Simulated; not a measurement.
# Run report: Si$_{3}$N, geometry relaxation (part 3 of 3)

The same run, continued: Si$_{3}$N (slab, 8 atoms in the cell); DFT PBEsol, scalar-relativistic, plane waves, PAW, no spin polarisation; cutoff 420 eV, 9×9×1 k-mesh, Gaussian smearing of 0.05 eV. The structure derives from a Materials Project entry. The input holds or restrains some coordinates. It belongs to a series of runs on one base structure; here: N2 put at a bridge Si-Si site.

Geometry of the input (Å; fractional positions):
```
3.8249  0.0000  0.0000
-1.9124  3.3125  0.0000
0.0000  0.0000  27.2211
Si 0.6667  0.3333  0.3123
Si 0.3333  0.6667  0.3415
Si 0.3333  0.6667  0.4284
Si 0.6667  0.3333  0.4564
Si 0.6667  0.3333  0.5443
Si 0.3333  0.6667  0.5690
N  -0.0000  0.5000  0.6314
N  -0.0000  0.5000  0.6718
```

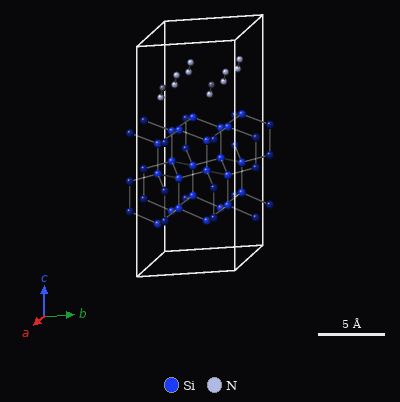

Fig. 1: The geometry at step 11 of the log (ball-and-stick view of the 2 × 2 repeat of the cell, with the vacuum cut short, seen slightly off an axis; neighbours outside the cell are drawn fainter).

## Trajectory as extended XYZ, continued
```
8
Lattice="3.8249 0.0000 0.0000 -1.9124 3.3125 0.0000 0.0000 0.0000 27.2211" Properties=species:S:1:pos:R:3:forces:R:3 step=6 energy=-4483.18998
Si    1.9124    1.1041    8.5000   -0.0144  -0.0083   0.4643
Si    0.0000    2.2083    9.2968   -0.0108  -0.0062  -0.5896
Si    0.0000    2.2083   11.6622    0.0541   0.0312  -0.0161
Si    1.9189    1.1079   12.4107   -0.0492  -0.0284  -0.0328
Si    1.9102    1.1028   14.7742    0.0041   0.0024   0.1164
Si   -0.0048    2.2056   15.4650    0.0920   0.0531  -0.2419
N    -0.9187    1.6779   17.9774    0.3944   0.2277   1.9563
N    -0.5767    1.8754   19.0251   -0.4697  -0.2712  -1.6587
8
Lattice="3.8249 0.0000 0.0000 -1.9124 3.3125 0.0000 0.0000 0.0000 27.2211" Properties=species:S:1:pos:R:3:forces:R:3 step=7 energy=-4483.25932
Si    1.9124    1.1041    8.5000   -0.0087  -0.0050   0.4755
Si    0.0000    2.2083    9.2968   -0.0077  -0.0045  -0.5921
Si    0.0000    2.2083   11.6622    0.0444   0.0256   0.0424
Si    1.9179    1.1073   12.4172   -0.0374  -0.0216   0.0041
Si    1.9310    1.1148   14.7974    0.0166   0.0096   0.0431
Si    0.0183    2.2189   15.4793    0.0424   0.0245  -0.1728
N    -0.9783    1.6435   18.1652    0.0647   0.0373   0.6310
N    -0.6070    1.8579   19.1860   -0.1142  -0.0659  -0.4312
8
Lattice="3.8249 0.0000 0.0000 -1.9124 3.3125 0.0000 0.0000 0.0000 27.2211" Properties=species:S:1:pos:R:3:forces:R:3 step=8 energy=-4483.29556
Si    1.9124    1.1041    8.5000   -0.0044  -0.0026   0.4966
Si    0.0000    2.2083    9.2968   -0.0035  -0.0020  -0.6067
Si    0.0000    2.2083   11.6622    0.0243   0.0140   0.0470
Si    1.9159    1.1061   12.4158   -0.0187  -0.0108   0.0276
Si    1.9472    1.1242   14.8040    0.0101   0.0059  -0.0075
Si    0.0351    2.2286   15.4718    0.0153   0.0089  -0.0656
N    -1.0438    1.6057   18.3503    0.0967   0.0558   0.4305
N    -0.6150    1.8532   19.3382   -0.1195  -0.0690  -0.3221
8
Lattice="3.8249 0.0000 0.0000 -1.9124 3.3125 0.0000 0.0000 0.0000 27.2211" Properties=species:S:1:pos:R:3:forces:R:3 step=9 energy=-4483.31264
Si    1.9124    1.1041    8.5000   -0.0008  -0.0005   0.5084
Si    0.0000    2.2083    9.2968   -0.0005  -0.0003  -0.6106
Si    0.0000    2.2083   11.6622    0.0079   0.0045   0.0607
Si    1.9145    1.1054   12.4182   -0.0052  -0.0030   0.0031
Si    1.9649    1.1344   14.8066    0.0074   0.0043  -0.0032
Si    0.0532    2.2390   15.4699   -0.0001  -0.0001  -0.0165
N    -1.1065    1.5694   18.5195    0.0948   0.0547   0.2643
N    -0.6109    1.8556   19.4626   -0.1032  -0.0596  -0.2069
8
Lattice="3.8249 0.0000 0.0000 -1.9124 3.3125 0.0000 0.0000 0.0000 27.2211" Properties=species:S:1:pos:R:3:forces:R:3 step=10 energy=-4483.31974
Si    1.9124    1.1041    8.5000    0.0008   0.0004   0.5155
Si    0.0000    2.2083    9.2968    0.0005   0.0003  -0.6146
Si    0.0000    2.2083   11.6622    0.0026   0.0015   0.0636
Si    1.9140    1.1051   12.4183   -0.0014  -0.0008   0.0002
Si    1.9676    1.1360   14.8078    0.0002   0.0001  -0.0053
Si    0.0556    2.2404   15.4690    0.0011   0.0006   0.0073
N    -1.1355    1.5527   18.6642   -0.0057  -0.0033   0.0319
N    -0.6004    1.8616   19.5755    0.0010   0.0006  -0.0019
8
Lattice="3.8249 0.0000 0.0000 -1.9124 3.3125 0.0000 0.0000 0.0000 27.2211" Properties=species:S:1:pos:R:3:forces:R:3 step=11 energy=-4483.31977
Si    1.9124    1.1041    8.5000    0.0008   0.0004   0.5165
Si    0.0000    2.2083    9.2968    0.0005   0.0003  -0.6154
Si    0.0000    2.2083   11.6622    0.0026   0.0015   0.0637
Si    1.9140    1.1051   12.4183   -0.0014  -0.0008   0.0005
Si    1.9676    1.1360   14.8078    0.0002   0.0001  -0.0063
Si    0.0556    2.2404   15.4690    0.0011   0.0006   0.0083
N    -1.1355    1.5527   18.6642   -0.0050  -0.0029   0.0338
N    -0.6004    1.8616   19.5755    0.0012   0.0007  -0.0012
8
Lattice="3.8249 0.0000 0.0000 -1.9124 3.3125 0.0000 0.0000 0.0000 27.2211" Properties=species:S:1:pos:R:3:forces:R:3 step=12 energy=-4483.32383
Si    1.9124    1.1041    8.5000    0.0012   0.0007   0.5245
Si    0.0000    2.2083    9.2968    0.0016   0.0009  -0.6130
Si    0.0000    2.2083   11.6622   -0.0047  -0.0027   0.0970
Si    1.9134    1.1047   12.4232    0.0057   0.0033   0.0108
Si    1.9665    1.1354   14.8190    0.0017   0.0010  -0.0293
Si    0.0547    2.2399   15.4844   -0.0043  -0.0025  -0.0037
N    -1.1663    1.5350   18.8455    0.0277   0.0160   0.0608
N    -0.6023    1.8606   19.7333   -0.0288  -0.0166  -0.0470
8
Lattice="3.8249 0.0000 0.0000 -1.9124 3.3125 0.0000 0.0000 0.0000 27.2211" Properties=species:S:1:pos:R:3:forces:R:3 step=13 energy=-4483.32500
Si    1.9124    1.1041    8.5000    0.0020   0.0012   0.5270
Si    0.0000    2.2083    9.2968    0.0012   0.0007  -0.6154
Si    0.0000    2.2083   11.6622   -0.0010  -0.0006   0.0846
Si    1.9135    1.1048   12.4219    0.0006   0.0004  -0.0135
Si    1.9622    1.1329   14.8127   -0.0023  -0.0013   0.0124
Si    0.0501    2.2372   15.4804   -0.0006  -0.0004  -0.0004
N    -1.1955    1.5181   18.9798    0.1006   0.0581   0.1407
N    -0.5898    1.8678   19.8308   -0.1007  -0.0581  -0.1355
8
Lattice="3.8249 0.0000 0.0000 -1.9124 3.3125 0.0000 0.0000 0.0000 27.2211" Properties=species:S:1:pos:R:3:forces:R:3 step=14 energy=-4483.32529
Si    1.9124    1.1041    8.5000    0.0018   0.0010   0.5280
Si    0.0000    2.2083    9.2968    0.0012   0.0007  -0.6164
Si    0.0000    2.2083   11.6622   -0.0015  -0.0008   0.0843
Si    1.9134    1.1047   12.4215    0.0013   0.0007  -0.0043
Si    1.9590    1.1310   14.8137   -0.0024  -0.0014   0.0072
Si    0.0468    2.2353   15.4819   -0.0005  -0.0003  -0.0019
N    -1.1910    1.5207   19.0246    0.0710   0.0410   0.1071
N    -0.6010    1.8613   19.8899   -0.0713  -0.0412  -0.1052
8
Lattice="3.8249 0.0000 0.0000 -1.9124 3.3125 0.0000 0.0000 0.0000 27.2211" Properties=species:S:1:pos:R:3:forces:R:3 step=15 energy=-4483.32548
Si    1.9124    1.1041    8.5000    0.0015   0.0009   0.5305
Si    0.0000    2.2083    9.2968    0.0012   0.0007  -0.6182
Si    0.0000    2.2083   11.6622   -0.0012  -0.0007   0.0853
Si    1.9133    1.1046   12.4212    0.0011   0.0007   0.0065
Si    1.9526    1.1273   14.8154   -0.0022  -0.0012  -0.0042
Si    0.0404    2.2316   15.4833   -0.0006  -0.0004  -0.0006
N    -1.2020    1.5143   19.0882    0.0244   0.0141   0.0331
N    -0.6005    1.8616   19.9419   -0.0239  -0.0138  -0.0329
8
Lattice="3.8249 0.0000 0.0000 -1.9124 3.3125 0.0000 0.0000 0.0000 27.2211" Properties=species:S:1:pos:R:3:forces:R:3 step=16 energy=-4483.32552
Si    1.9124    1.1041    8.5000    0.0011   0.0006   0.5304
Si    0.0000    2.2083    9.2968    0.0009   0.0005  -0.6174
Si    0.0000    2.2083   11.6622   -0.0004  -0.0002   0.0862
Si    1.9132    1.1046   12.4215    0.0004   0.0002   0.0014
Si    1.9460    1.1235   14.8153   -0.0012  -0.0007  -0.0025
Si    0.0338    2.2278   15.4830   -0.0011  -0.0006   0.0016
N    -1.2000    1.5155   19.1012    0.0020   0.0011   0.0023
N    -0.6004    1.8617   19.9562   -0.0017  -0.0010  -0.0022
```

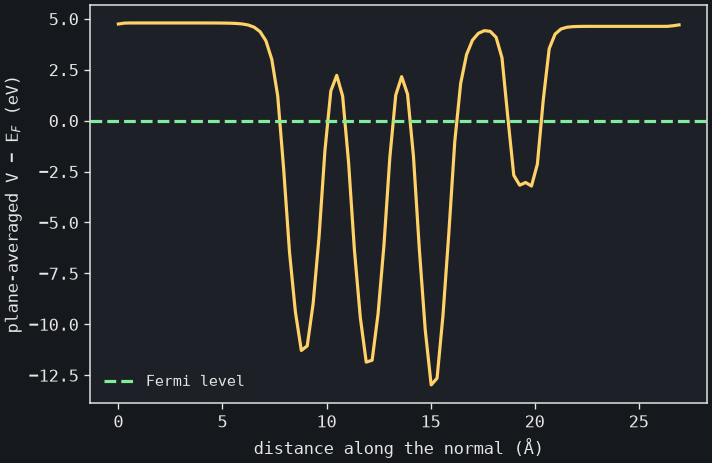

Fig. 2: Plane average of the electrostatic potential energy of an electron across the cell, from the Fermi level. The vacuum level lies 4.63 eV above the Fermi level on the upper side and 4.79 eV on the lower.

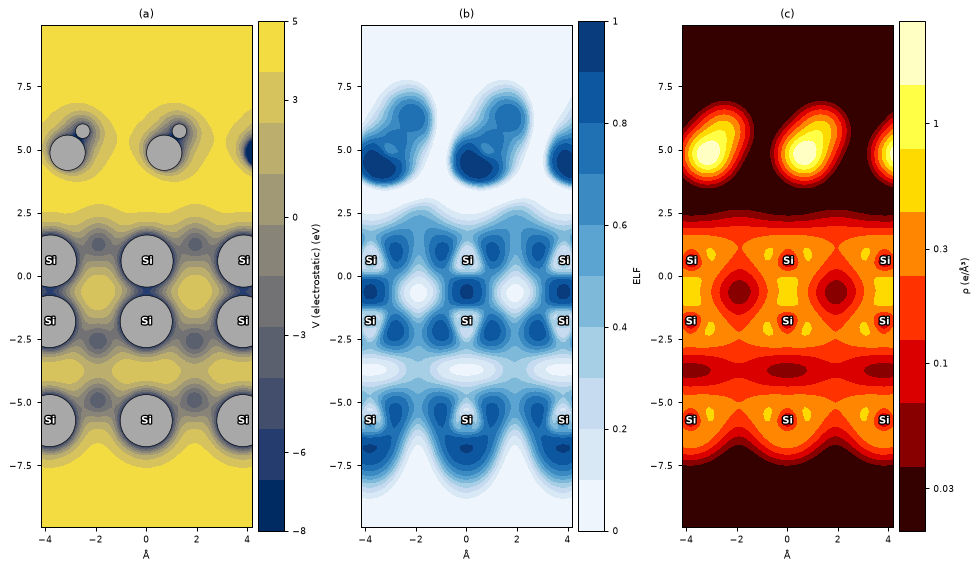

Fig. 3: (a) electrostatic potential energy of an electron; (b) electron localisation function; (c) valence electron density on the (11̄0) plane of the calculation cell, a cut from vacuum to vacuum. Grey discs, where drawn, cover atomic cores. The section cuts through Si sites. The density dies away to nearly zero in the vacuum. In a PAW calculation such maps are meaningful between the atoms, not at the nuclei.

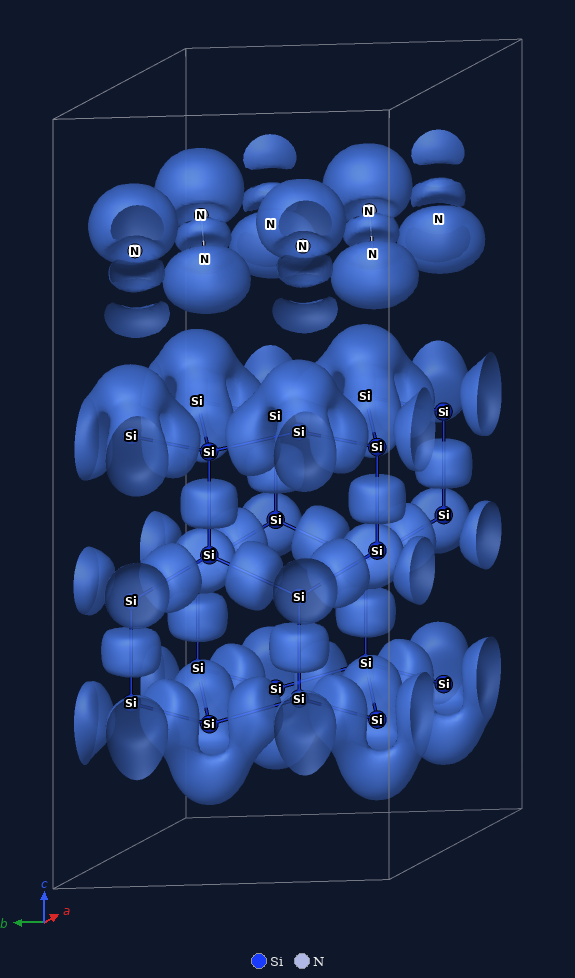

Fig. 4: Isosurface of the ELF at 0.75 (blue), seen at an oblique angle. Only the valence region is drawn (cores and ρ < 0.01 e/Å³ removed). Sticks mark near contacts. Profiles from the grid: N–N (1.10 Å): the ELF peaks at about 0.85 between the atoms (inside overlapping PAW spheres, so only a guide) (a multiple bond by its length, whose ELF region spreads away from the axis).

## Key numbers

| quantity | value |
| --- | --- |
| outcome | converged under the restraints of the input |
| electrons treated | 34 |
| free energy | −4483.3255 eV |
| work function, top face | 4.63 eV |
| work function, bottom face | 4.79 eV |
| Fermi energy | −0.298 eV |
| gap on the k-point mesh | none (metallic) |
| final volume | 344.89 Å³ |
| work function (upper face) | 4.63 eV |
| largest force (length of the vector) at the end, held atoms and coordinates included | 0.617 eV/Å |
| wall time | 2.7 min |
| peak memory | 0.63 GiB |

## Notes

Warnings of the run: the exchange-correlation potential is rough where the density is thin.

Hardware: one thread of AMD EPYC 9R45 (Zen 5). The host was shared, and the program was a development build.
